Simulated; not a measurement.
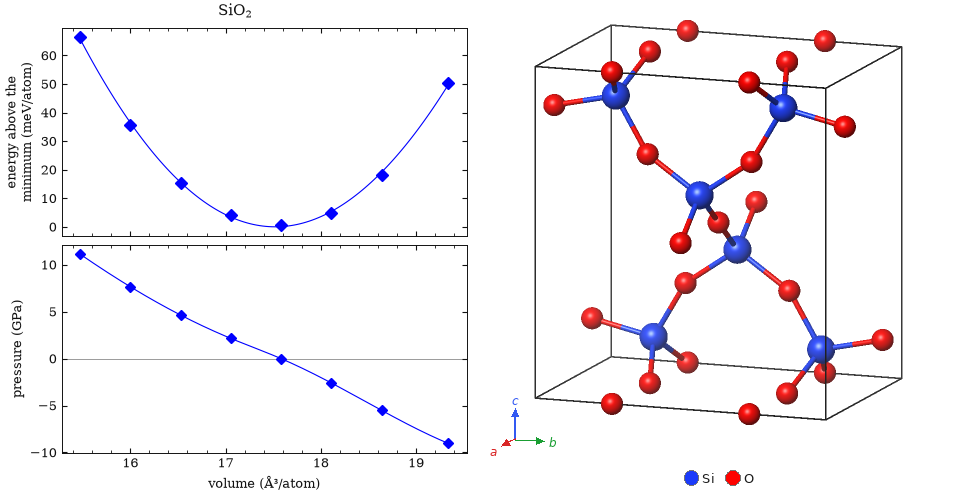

The plot gives the computed energy above the minimum and pressure against volume for SiO₂, space group Pmma (No. 51). The conventional cell is drawn beside the plot.

Cell as given: a = 5.239 Å, b = 7.433 Å, c = 8.127 Å, α = 90.00°, β = 90.00°, γ = 90.00°; 18 atoms.

How it was computed, with an electronic-structure code: third-order Birch-Murnaghan fit to density functional energies at scaled volumes of the given relaxed cell, shape and atoms relaxed at each volume; energies count from the fitted minimum; plane waves with PAW datasets, Γ-centred k mesh. Level: r2SCAN, no spin polarisation.

```csv
setting,value
wave cutoff,500 eV
k mesh,4×4×4
occupations,Gaussian
smearing width,0.02 eV
```

How stiff is the solid, and where is its volume at rest?

Answer. A third-order Birch–Murnaghan fit gives V0 = 17.52 Å³/atom, B0 = 87.8 GPa.

Read off the course of the pressure.

Answer. It falls from 11.13 GPa at volume 15.472 Å³/atom to −9.04 GPa at 19.340 Å³/atom, and changes sign near 17.58 Å³/atom.

Keep in mind: poor fit; pressure derivative unusual; xc potential rough in thin density.

Wall time of the runs with 18 atoms in the input, where recorded: r2SCAN fixed-volume relaxation (7 runs), 1.9 to 2.7 min each; r2SCAN cell relaxation, 2.7 min. They ran on 4 threads of Intel Xeon Platinum 8175M (Skylake/Cascade Lake). This isn't a like-for-like benchmark. The hosts were shared, so the times are rough. The program was a development build.
